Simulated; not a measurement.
**AlGa₃N₄: 6 runs along one coordinate**

System: AlGa₃N₄ (P222, 8 atoms in the cell).
Method: DFT PBEsol, scalar-relativistic, plane waves, PAW, no spin polarisation.

The 6 runs differ only in the geometry, by a strain of the cell at fixed fractional positions. Against run 3, the strain is εxx = −0.89 η and εyy = η. The structure derives from a Materials Project entry.

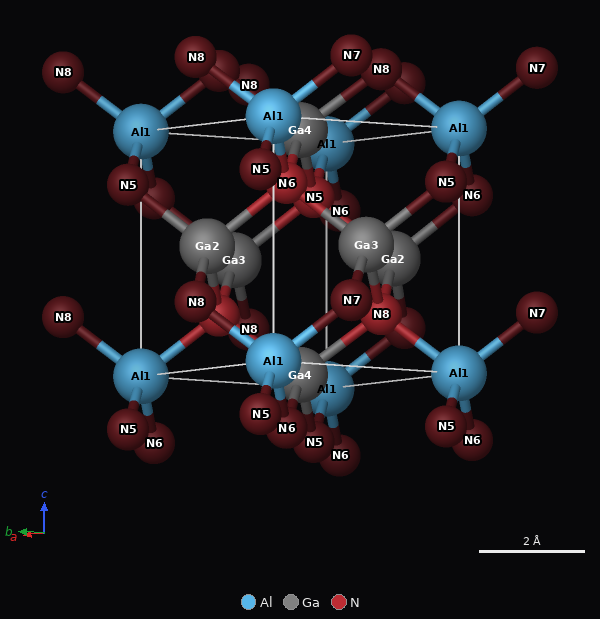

Figure 1. The structure of run 3 (ball-and-stick view of the cell of the calculation, set on other vectors, seen at an oblique angle; neighbours outside the cell are drawn fainter; atoms are numbered from 1 in the order of the input). An atom can appear more than once, as a periodic image.

## Input of run 3
```yaml
crystal:
  lattice:
    - [4.7187086155, 0.0, 0.0]
    - [0.0, 4.2165472367, 0.0]
    - [0.0, 0.0, 4.4676279261]
  atoms:
    - { symbol: Al, position: [0.0, 0.0, 0.0] }
    - { symbol: Ga, position: [0.5, 0.5, 0.0] }
    - { symbol: Ga, position: [0.5, 0.0, 0.5] }
    - { symbol: Ga, position: [0.0, 0.5, 0.5] }
    - { symbol: "N", position: [0.755030922, 0.755030922, 0.244969078] }
    - { symbol: "N", position: [0.755030922, 0.244969078, 0.755030922] }
    - { symbol: "N", position: [0.244969078, 0.755030922, 0.755030922] }
    - { symbol: "N", position: [0.244969078, 0.244969078, 0.244969078] }
basis:
  ecutwfc: 420
kpoints:
  mp_grid: { grid: [6, 6, 6] }
hamiltonian:
  xc: pbesol
scf:
  occupations: { method: gaussian, width: 0.05 }
output:
  forces: true
  stress: true
  eigenvalues: true
```

Command:
```bash
dft run input.yaml --threads 2 --pin off --max-ram 5120MiB --backend cpu --events-out ev --progress --plain --runs-dir out
```

Lattice vectors (Å) and fractional positions of run 3:
```
   4.718709    0.000000    0.000000
   0.000000    4.216547    0.000000
   0.000000    0.000000    4.467628
Al  0.000000  0.000000  0.000000
Ga  0.500000  0.500000  0.000000
Ga  0.500000  0.000000  0.500000
Ga  0.000000  0.500000  0.500000
N   0.755031  0.755031  0.244969
N   0.755031  0.244969  0.755031
N   0.244969  0.755031  0.755031
N   0.244969  0.244969  0.244969
```

Run 4 differs from it as follows:
```diff
-    - [4.7187086155, 0.0, 0.0]
-    - [0.0, 4.2165472367, 0.0]
+    - [4.5511725683, 0.0, 0.0]
+    - [0.0, 4.3840832839, 0.0]
```

## Results, with one run withheld

| run | strain parameter η (%) | free energy per atom, from the lowest run given (meV) | pressure (GPa) | gap on the mesh (eV) |
| --- | --- | --- | --- | --- |
| 1 | −7.9466 | 126.39 | −0.31 | 1.66 |
| 2 | −5.9652 | 84.77 | −0.27 | 1.78 |
| 3 | 0.0000 | 0.00 | −0.09 | 2.05 |
| 4 | 3.9733 | ? | ? | ? |
| 5 | 13.9013 | 21.76 | −0.15 | 1.96 |
| 6 | 21.8478 | 175.44 | −0.31 | 1.53 |

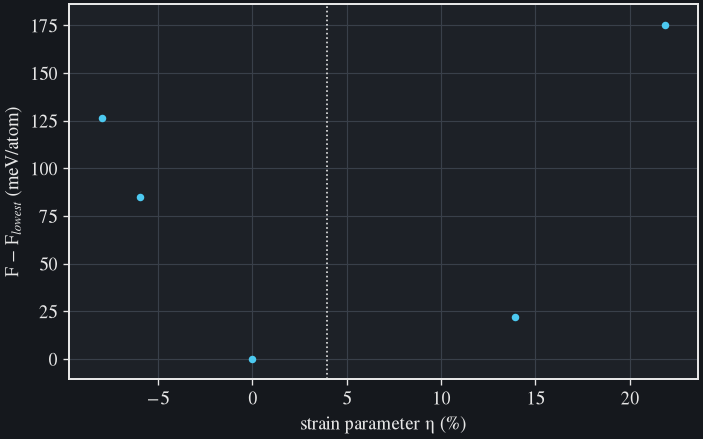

Figure 2. Free energy per atom of the runs given; the dotted line marks run 4.

Fit the runs given and predict run 4.

A cubic polynomial in the coordinate, fitted to the 5 runs given, misses them by at most 0.47 meV per atom. With x = η − 4.3675, it reads F = −26.81 − 2.5908 x + 0.80295 x² + 0.00040592 x³ (meV per atom). At run 4 it gives −25.66 meV per atom, and the run itself gives −24.56. The fit has its minimum at η = 5.9788 %. The gap on the mesh lies between 1.53 eV (run 6) and 2.21 eV (run 4); run 4 has 2.21 eV. These are gaps of this functional on this mesh, which can miss the band edges; they aren't the measured gap.

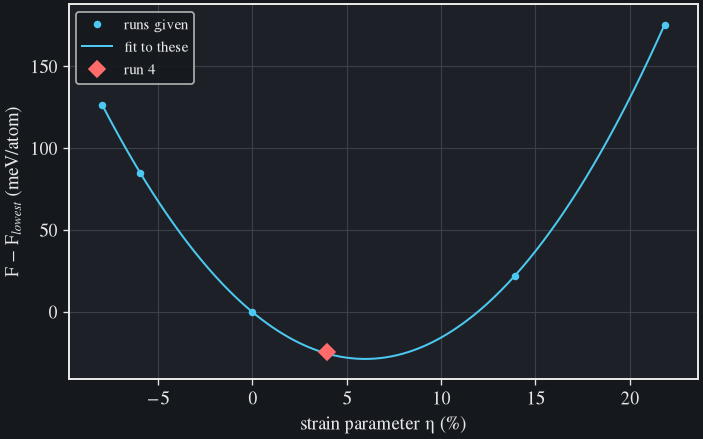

Figure 3. The fit and the withheld run.

## Output, shortened to warnings, some set-up lines, iterations and results (run 4)
```
Basis set: ecut = 420 eV, 1759 PW (Γ), exchange–correlation on 64×60×60 points (8 copies of the dense FFT grid, shifted against one another)
Symmetry: 4 space group operations
k-points: 64 of 216 (time reversal used)
Initial density: superposition of atomic densities (neutral atoms: chi_scale 0, normalization atom), corrected by the library's trained network
[...]
SCF iter   1: F=—  HF=-13274.420397 eV  |F-HF|=—  |Δ(HF+E_count)|=         —  Δρ=1.18e-2  dr2=1.23e-1  ethr=1.77e-3  ⟨swp⟩=6.6  Hψ=10151  notcnv=0
SCF iter   2: F=—  HF=-13274.385328 eV  |F-HF|=—  |Δ(HF+E_count)|=   3.51e-2  Δρ=1.82e-3  dr2=2.91e-3  ethr=1.99e-4  ⟨swp⟩=2.0  Hψ=3898  notcnv=0  defer=204
SCF iter   3: F=—  HF=-13274.384872 eV  |F-HF|=—  |Δ(HF+E_count)|=   4.56e-4  Δρ=8.67e-4  dr2=5.83e-4  ethr=4.69e-6  ⟨swp⟩=2.7  Hψ=4098  notcnv=0  defer=143
SCF iter   4: F=—  HF=-13274.384864 eV  |F-HF|=—  |Δ(HF+E_count)|=   7.71e-6  Δρ=2.11e-4  dr2=3.79e-5  ethr=9.41e-7  ⟨swp⟩=2.9  Hψ=4781  notcnv=0  defer=143
SCF iter   5: F=—  HF=-13274.384806 eV  |F-HF|=—  |Δ(HF+E_count)|=   5.84e-5  Δρ=1.11e-4  dr2=6.80e-6  ethr=6.11e-8  ⟨swp⟩=2.0  Hψ=4259  notcnv=0  defer=143
SCF iter   6: F=—  HF=-13274.384809 eV  |F-HF|=—  |Δ(HF+E_count)|=   3.66e-6  Δρ=1.31e-5  dr2=1.13e-7  ethr=1.10e-8  ⟨swp⟩=3.0  Hψ=4599  notcnv=0  defer=143
SCF iter   7: F=-13274.384809 eV  HF=-13274.384809 eV  |F-HF|=2.81e-9  |Δ(HF+E_count)|=   4.81e-8  Δρ=2.32e-6  dr2=2.84e-9  ethr=1.61e-10  ⟨swp⟩=7.9  Hψ=8881  notcnv=0
SCF 1 converged in 7 iterations: F = -13274.384809 eV  dr2 = 2.84e-9
SCF converged after 7 iterations
Free energy (F): -13274.384809 eV
Harris-Foulkes:  -13274.384809 eV  (|F-HF|=2.81e-9)
Internal energy: -13274.384809 eV  (E = F + TS)
E sigma→0 (E₀):  -13274.384809 eV
Fermi energy:    10.095520 eV
--- Per-component energies (eV) ---
  E_band       = -18.989908
  E_kinetic    = 898.545492
  E_local      = -6508.349772  (includes V_loc(G=0)·N_el)
  E_nonlocal   = 1482.085953
  E_hartree    = 2976.025312
  E_xc         = -483.699109
  E_vxc        = -508.971589  (∫ρ·V_xc dr)
  E_paw        = -6805.497299  (= ΣΔE_a)
  E_vpaw       = -1334.350730  (= ΣTr[D̂ρ^β])
  E_aug_tail   = 0.000167  (compensation charges beyond the density's cutoff)
  E_ewald      = -4836.216022
  E_core_change = 2.720468  (= ΣΔE_core)
  E_smearing   = -0.000000  (= −TS)
  E_closure    = 0.000000  (closes the sum)
  Σ components = -13274.384809   (vs F -13274.384809, Δ=0.00e0)
--- Forces (eV/Å), atoms counted from 1 ---
  atom   1  Al     0.00000000     0.00000000     0.00000000
  atom   2  Ga     0.00000000    -0.00000000     0.00000000
  atom   3  Ga     0.00000000     0.00000000     0.00000000
  atom   4  Ga     0.00000000     0.00000000     0.00000000
  atom   5  N     -0.02294009     0.02367928     0.00068188
  atom   6  N     -0.02294009    -0.02367928    -0.00068188
  atom   7  N      0.02294009     0.02367928    -0.00068188
  atom   8  N      0.02294009    -0.02367928     0.00068188
  max |Σ_I F_I| component: 5.55e-17 eV/Å
--- Stress (GPa, compression-positive) ---
       -2.465988       0.000000       0.000000
        0.000000       2.215945       0.000000
        0.000000       0.000000       0.185520
  P = ⅓ Tr σ = -0.0215 GPa (-0.215 kbar)
```

Timing: 6 timed runs behind this (PBEsol single point; inputs of 8 atoms) took 19 to 22 s of wall time each (median 21 s), on 2 threads of Intel Xeon at 2.5 GHz (Skylake/Cascade Lake). The hosts were shared, and the program was a development build.
